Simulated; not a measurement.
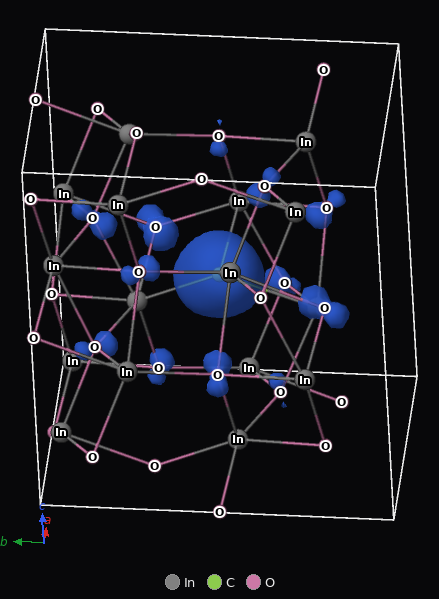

C on an oxygen site in In2O3 (40-site supercell, relaxed). Density of the Kohn–Sham states between −0.84 and −0.23 eV from the Fermi level (set midway between the highest filled and lowest empty level), scaled to one electron: blue surface at 0.03 1/Å³, in the supercell (defect at the centre) seen at an oblique angle.

Host space group R-3c; k mesh 3×3×3, Gaussian smearing of 0.05 eV; spin-polarised. Periodic copies of the defect are only 8.0 Å apart, so its states may overlap. The defect started at one place with small seeded moments; other sites and spin states weren't tried.

These are results of DFT PBE, scalar-relativistic, plane waves, PAW, not measurements.

Core electrons are frozen (PAW), so the fields are smoothed inside the atomic spheres.

> Describe this state.

The summed density of these states is localised: about 80 % of it stands above the even share that like atoms far from the site hold, and about 50 % lies on the five atoms within 2.4 Å of the site, out of 40. The largest shares are on the C atom at the site (40 %). Shares are sums over atomic cells sized by the Bader volumes. Projected on a minimal set of atomic orbitals, a measure other than the cells, its character is C 2p (45 %) and O 2p (45 %). The window holds 4 spin-orbitals, filled. The perfect supercell's gap on this k mesh is 1.3 eV (semilocal functionals narrow gaps, and a coarse mesh can miss the band edges).

Run times: 9.4 min (state densities), 19 s (perfect supercell) and 11 min (neutral defect), on 4 threads of Arm Neoverse N1, on a shared host.
